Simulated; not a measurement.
**SnS$_{2}$: single-point calculation**

SnS$_{2}$ (P6₃mc, 6 atoms in the cell), computed with DFT, PBE, dispersion d3bj, paw_fr, spin-orbit coupling.

The structure derives from a Materials Project entry. Figures and captions count atoms from 1; the log counts them from 0 in places.

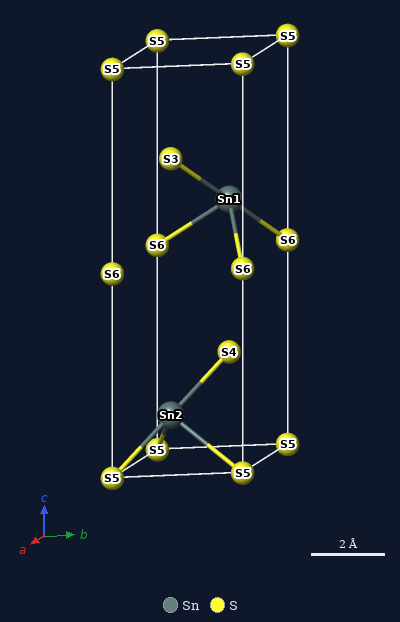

Fig. 1: The structure as given in the input (ball-and-stick view of the cell of the calculation, seen slightly off an axis; atoms are numbered from 1 in the order of the input). An atom can appear more than once, as a periodic image. Near neighbours in the periodic cell (some may lie outside the picture): Sn has 6 S at 2.58 Å; S has 3 Sn at 2.58 Å.

## Input
```yaml
crystal:
  lattice:
    - [3.6685057108, 0.0, 0.0]
    - [-1.8342528554, 3.1770191395, 0.0]
    - [0.0, 0.0, 11.6526800492]
  atoms:
    - { symbol: Sn, position: [0.3333333333, 0.6666666667, 0.6250803655] }
    - { symbol: Sn, position: [0.6666666667, 0.3333333333, 0.1250803655] }
    - { symbol: S, position: [0.6666666667, 0.3333333333, 0.751880412] }
    - { symbol: S, position: [0.3333333333, 0.6666666667, 0.251880412] }
    - { symbol: S, position: [0.0, 0.0, -0.0019587774] }
    - { symbol: S, position: [0.0, 0.0, 0.4980412226] }
basis:
  ecutwfc: 420
kpoints:
  mp_grid: { grid: [12, 12, 4] }
hamiltonian:
  xc: pbe
  dispersion: d3bj
  pseudopotentials: { kind: paw_fr }
scf:
  occupations: { method: gaussian, width: 0.02 }
  lower_state_search: standard
output:
  forces: true
  eigenvalues: true
  stress: true
magnetization:
  noncollinear: true
  spin_orbit: true
```

Launched with:
```bash
dft run input.yaml --threads 2 --pin off --max-ram 5120MiB --backend cpu --events-out ev --progress --plain --runs-dir out
```

## The program's output
```
Engine: dft, x86_64-unknown-linux-gnu
Pseudopotentials: kind: paw_fr
Pseudopotential: Sn, paw_fr, valence charge 14, recommended cutoff 420 eV (normal), Sn.paw#standard-fr
Pseudopotential: S, paw_fr, valence charge 6, recommended cutoff 420 eV (normal), S.paw#standard-fr
Functional definition: PBE
  parameter kappa = 0.804
  parameter beta = 0.06672455060314922
  exchange = pbe_x(kappa = kappa, mu = beta*pi^2/3)
  correlation = pbe_c(beta = beta)
non-collinear run that drives no moment, with spin-orbit: no starting moment large enough to seed its density (crystal.atoms[].spin), no starting occupations that ask for one, no magnetisation constraint and no magnetic field, so the semilocal B_xc is pinned to zero
Crystal: 6 atoms, lattice volume = 135.811 Å³
Basis set: ecut = 420 eV, 2643 PW (Γ), exchange–correlation on 50×50×160 points (8 copies of the dense FFT grid, shifted against one another)
Bands: 64, of which v1, the nominal top of the filled ones, is band 52 counted from 1 (51 counted from 0)
Symmetry: 12 space group operations + 12 with time reversal
Magnetic group: BNS 186.204 (UNI 1434), of the structure as read, at distance tolerance 5.1e-5 Å
k-points: 57 of 576 (time reversal used)
Projection manifold: j_resolved (fully-relativistic pseudo-atomic orbitals)
Non-local potential: Sn, projectors of the file, l = 0: 2, l = 1: 4, l = 2: 4, l = 3: 4
Non-local potential: S, projectors of the file, l = 0: 2, l = 1: 4, l = 2: 4
PAW form: soft (Blöchl's): semilocal exchange-correlation on the pseudo side does not see the compensation charge
PAW one-centre angular grid: Sn, 590 points (default); XC on 64 Gauss nodes
PAW one-centre angular grid: S, 110 points (default); XC on 64 Gauss nodes
Initial density: superposition of atomic densities (chi_scale 0.1, normalization cell, long waves kept (reshape's long-wave potential 0.08 eV rms))
Initial wavefunctions: pseudopotential atomic-orbital guess
Functional: x = pbe(κ = 0.804, μ = 0.2195149727645171), c = pbe(β = 0.06672455060314922)
SCF iter   1: F=—  HF=-15665.517090 eV  |F-HF|=—  |Δ(HF+E_count)|=         —  Δρ=3.53e-2  dr2=1.74e0  dr2_m=0.00e0 (ungated)  ethr=3.10e-3  |M|=0.00e0 ∫|m|=0.00e0 μB  |m|>n=0.0e0 m-floor=0.0e0 τ_xc=0.0e0  β_m=0.30  ⟨swp⟩=7.1  Hψ=17512  notcnv=0
preconditioner: auto → Resta (q_TF=auto, 2.325 Å⁻¹)  ε∞=3.2  [insulator: Δε(μ)=1.225 eV  Ē_g=15.605 eV  σ=0.020 eV  W_gap=1.00  n_scr=38 (ndim 8)  ℏωp=23.0 eV  f_vac=0.007  D(μ)=0.00/eV (n_scr^D=0)  ε∞_Penn≈3.2]
spin=Noncollinear: Resta preconditioning applied to the charge; magnetization (m_x, m_y, m_z) channels mix plain (no charge-response kernel on spin).
SCF iter   2: F=—  HF=-15665.256184 eV  |F-HF|=—  |Δ(HF+E_count)|=   2.61e-1  Δρ=2.49e-2  dr2=8.04e-1  dr2_m=0.00e0 (ungated)  ethr=3.10e-3  |M|=0.00e0 ∫|m|=0.00e0 μB  |m|>n=0.0e0 m-floor=0.0e0 τ_xc=0.0e0  β_m=0.63  ⟨swp⟩=1.1  Hψ=4235  notcnv=0  defer=46
SCF iter   3: F=—  HF=-15665.086090 eV  |F-HF|=—  |Δ(HF+E_count)|=   1.70e-1  Δρ=3.73e-3  dr2=1.61e-2  dr2_m=0.00e0 (ungated)  ethr=1.55e-3  |M|=0.00e0 ∫|m|=0.00e0 μB  |m|>n=0.0e0 m-floor=0.0e0 τ_xc=0.0e0  β_m=0.81  ⟨swp⟩=2.7  Hψ=5211  notcnv=0  defer=379
SCF iter   4: F=—  HF=-15665.090914 eV  |F-HF|=—  |Δ(HF+E_count)|=   4.82e-3  Δρ=1.23e-3  dr2=4.84e-3  dr2_m=0.00e0 (ungated)  ethr=3.10e-5  |M|=0.00e0 ∫|m|=0.00e0 μB  |m|>n=0.0e0 m-floor=0.0e0 τ_xc=0.0e0  β_m=0.70  ⟨swp⟩=2.6  Hψ=5653  notcnv=0  defer=436
SCF iter   5: F=—  HF=-15665.090005 eV  |F-HF|=—  |Δ(HF+E_count)|=   9.10e-4  Δρ=4.26e-4  dr2=3.18e-4  dr2_m=0.00e0 (ungated)  ethr=9.31e-6  |M|=0.00e0 ∫|m|=0.00e0 μB  |m|>n=0.0e0 m-floor=0.0e0 τ_xc=0.0e0  β_m=0.85  ⟨swp⟩=2.0  Hψ=4428  notcnv=0  defer=436
SCF iter   6: F=—  HF=-15665.090267 eV  |F-HF|=—  |Δ(HF+E_count)|=   2.62e-4  Δρ=1.10e-4  dr2=1.91e-5  dr2_m=0.00e0 (ungated)  ethr=6.12e-7  |M|=0.00e0 ∫|m|=0.00e0 μB  |m|>n=0.0e0 m-floor=0.0e0 τ_xc=0.0e0  β_m=0.84  ⟨swp⟩=2.0  Hψ=6176  notcnv=0  defer=436
SCF iter   7: F=—  HF=-15665.090308 eV  |F-HF|=—  |Δ(HF+E_count)|=   4.13e-5  Δρ=4.08e-5  dr2=3.69e-6  dr2_m=0.00e0 (ungated)  ethr=3.68e-8  |M|=0.00e0 ∫|m|=0.00e0 μB  |m|>n=0.0e0 m-floor=0.0e0 τ_xc=0.0e0  β_m=0.84  ⟨swp⟩=2.0  Hψ=6556  notcnv=0  defer=436
SCF iter   8: F=—  HF=-15665.090312 eV  |F-HF|=—  |Δ(HF+E_count)|=   4.17e-6  Δρ=8.70e-6  dr2=1.34e-7  dr2_m=0.00e0 (ungated)  ethr=7.09e-9  |M|=0.00e0 ∫|m|=0.00e0 μB  |m|>n=0.0e0 m-floor=0.0e0 τ_xc=0.0e0  β_m=0.92  ⟨swp⟩=2.4  Hψ=5432  notcnv=0  defer=436
SCF iter   9: F=-15665.090313 eV  HF=-15665.090313 eV  |F-HF|=1.49e-8  |Δ(HF+E_count)|=   5.17e-7  Δρ=3.70e-6  dr2=3.50e-8  dr2_m=0.00e0 (ungated)  ethr=1.92e-10  |M|=0.00e0 ∫|m|=0.00e0 μB  |m|>n=0.0e0 m-floor=0.0e0 τ_xc=0.0e0  ⟨swp⟩=12.2  Hψ=17396  notcnv=0
SCF 1 converged in 9 iterations: F = -15665.090313 eV  dr2 = 3.50e-8
  greatest PAW one-centre occupation: 0.993 electrons in one spin orbital (limit 2), on the Sn atom at site 1 (counted from 0), in its partial waves of l = 2
SCF converged after 9 iterations
Magnetization: |M| = 0.0000 μB,  M = (+0.0000, +0.0000, +0.0000) μB
Absolute magnetization: 0.0000 μB (∫|m|)
  site 0: m = (+0.0000, +0.0000, +0.0000) μB, |m| = 0.0000 μB  (R = 1.07 Å)
  site 1: m = (+0.0000, +0.0000, +0.0000) μB, |m| = 0.0000 μB  (R = 1.07 Å)
  site 2: m = (+0.0000, +0.0000, +0.0000) μB, |m| = 0.0000 μB  (R = 1.07 Å)
  site 3: m = (+0.0000, +0.0000, +0.0000) μB, |m| = 0.0000 μB  (R = 1.07 Å)
  site 4: m = (+0.0000, +0.0000, +0.0000) μB, |m| = 0.0000 μB  (R = 1.07 Å)
  site 5: m = (+0.0000, +0.0000, +0.0000) μB, |m| = 0.0000 μB  (R = 1.07 Å)
Free energy (F): -15665.090313 eV
Harris-Foulkes:  -15665.090313 eV  (|F-HF|=1.49e-8)
Internal energy: -15665.090313 eV  (E = F + TS)
E sigma→0 (E₀):  -15665.090313 eV
Fermi energy:    7.155568 eV
--- Per-component energies (eV) ---
  E_band       = -235.879379
  E_kinetic    = 801.377324
  E_local      = -3104.368436  (includes V_loc(G=0)·N_el)
  E_nonlocal   = 54.430458
  E_hartree    = 1650.161656
  E_xc         = -1150.019100
  E_vxc        = -537.777191  (∫ρ·V_xc dr)
  E_paw        = -10690.830114  (= ΣΔE_a)
  E_vpaw       = -749.860038  (= ΣTr[D̂ρ^β])
  E_aug_tail   = 0.000005  (compensation charges beyond the density's cutoff)
  E_ewald      = -3223.880385
  E_disp       = -1.961722  (pairwise vdW)
  E_smearing   = -0.000000  (= −TS)
  E_closure    = -0.000000  (closes the sum)
  Σ components = -15665.090313   (vs F -15665.090313, Δ=0.00e0)
--- Forces (eV/Å), atoms counted from 1 ---
  atom   1  Sn    -0.00000000    -0.00000000     0.00093008
  atom   2  Sn    -0.00000000     0.00000000     0.00093008
  atom   3  S      0.00000000    -0.00000000    -0.00458399
  atom   4  S      0.00000000     0.00000000    -0.00458399
  atom   5  S      0.00000000    -0.00000000     0.00360681
  atom   6  S      0.00000000     0.00000000     0.00360681
  max |Σ_I F_I| component: 9.42e-5 eV/Å
--- Stress (GPa, compression-positive) ---
       -0.045912       0.000000      -0.000000
       -0.000000      -0.045912      -0.000000
        0.000000       0.000000      -0.038838
  P = ⅓ Tr σ = -0.0436 GPa (-0.436 kbar)
--- Band table (eV; the first three rows and the last of 57) ---
  k-point 0: bands = ["-14.9864", "-14.9864", "-14.9864", "-14.9864", "-14.9590", "-14.9590", "-14.9589", "-14.9589", "-13.9702", "-13.9702", "-13.9702", "-13.9702", "-13.9270", "-13.9270", "-13.9270", "-13.9270", "-13.9209", "-13.9209", "-13.9208", "-13.9208", "-7.1872", "-7.1872", "-6.9825", "-6.9825", "-5.5687", "-5.5687", "-5.1457", "-5.1457", "0.8766", "0.8766", "2.0003", "2.0003", "4.5975", "4.5975", "5.7049", "5.7049", "5.8283", "5.8283", "5.8397", "5.8397", "5.9832", "5.9832", "6.1163", "6.1163", "6.1625", "6.1625", "6.2798", "6.2798", "6.3259", "6.3259", "6.6095", "6.6095", "8.3381", "8.3381", "9.5895", "9.5895", "10.0757", "10.0757", "10.2176", "10.2176", "11.5296", "11.5296", "11.6571", "11.6571"]
  k-point 1: bands = ["-14.9864", "-14.9864", "-14.9864", "-14.9864", "-14.9590", "-14.9590", "-14.9589", "-14.9589", "-13.9702", "-13.9702", "-13.9702", "-13.9702", "-13.9270", "-13.9270", "-13.9270", "-13.9270", "-13.9209", "-13.9209", "-13.9208", "-13.9208", "-7.1618", "-7.1618", "-7.0183", "-7.0183", "-5.5030", "-5.5030", "-5.2054", "-5.2054", "1.0086", "1.0086", "1.7827", "1.7827", "4.8905", "4.8905", "5.7214", "5.7214", "5.7956", "5.7956", "5.8542", "5.8542", "5.9500", "5.9500", "6.1472", "6.1472", "6.1984", "6.1984", "6.2573", "6.2573", "6.2608", "6.2608", "6.3083", "6.3083", "8.6211", "8.6211", "9.4596", "9.4596", "10.0950", "10.0950", "10.1948", "10.1948", "11.5477", "11.5477", "11.6381", "11.6381"]
  k-point 2: bands = ["-14.9864", "-14.9864", "-14.9864", "-14.9864", "-14.9590", "-14.9590", "-14.9590", "-14.9590", "-13.9702", "-13.9702", "-13.9702", "-13.9702", "-13.9270", "-13.9270", "-13.9270", "-13.9270", "-13.9209", "-13.9209", "-13.9209", "-13.9209", "-7.0950", "-7.0950", "-7.0950", "-7.0950", "-5.3513", "-5.3513", "-5.3513", "-5.3513", "1.3582", "1.3582", "1.3582", "1.3582", "5.5268", "5.5268", "5.5268", "5.5268", "5.7789", "5.7789", "5.7789", "5.7789", "5.8950", "5.8950", "5.8950", "5.8950", "6.2103", "6.2103", "6.2103", "6.2103", "6.2605", "6.2605", "6.2605", "6.2605", "9.1000", "9.1000", "9.1000", "9.1000", "10.1432", "10.1432", "10.1432", "10.1432", "11.5926", "11.5926", "11.5926", "11.5926"]
  k-point 56: bands = ["-14.9748", "-14.9748", "-14.9746", "-14.9746", "-14.9689", "-14.9689", "-14.9688", "-14.9688", "-13.9629", "-13.9629", "-13.9627", "-13.9627", "-13.9535", "-13.9535", "-13.9532", "-13.9532", "-13.8976", "-13.8976", "-13.8976", "-13.8976", "-4.7765", "-4.7765", "-4.7732", "-4.7732", "-4.7593", "-4.7593", "-4.7561", "-4.7561", "-0.5358", "-0.5358", "-0.5357", "-0.5357", "2.6816", "2.6816", "2.7133", "2.7133", "2.7715", "2.7715", "2.8053", "2.8053", "3.1641", "3.1641", "3.1654", "3.1654", "5.6704", "5.6704", "5.6848", "5.6848", "5.6936", "5.6936", "5.6955", "5.6955", "8.9533", "8.9533", "8.9603", "8.9603", "12.3865", "12.3865", "12.4595", "12.4595", "12.5757", "12.5757", "12.6720", "12.6720"]
```

## Key numbers

- outcome: converged
- space group (tolerance 0.01 Å): P6₃mc (186)
- electrons treated: 52
- free energy: −15665.0903 eV
- Fermi energy: 7.156 eV
- gap on the k-point mesh: 1.07 eV
- net moment of the cell: 0.00 μB
- integrated absolute moment: 0.00 μB
- pressure: −0.04 GPa
- largest force (length of the vector): 0.005 eV/Å
- hardware: 2 threads of Intel Xeon (Granite Rapids), 32 GiB of memory available, shared host
- wall time: 39 s (CPU time 77 s)
- peak memory: 1.2 GiB

## Remarks

Settings chosen away from the usual ones: scf.lower_state_search set to standard; hamiltonian.pseudopotentials set to {"kind": "paw_fr"}; magnetization set to {"noncollinear": true, "spin_orbit": true}.
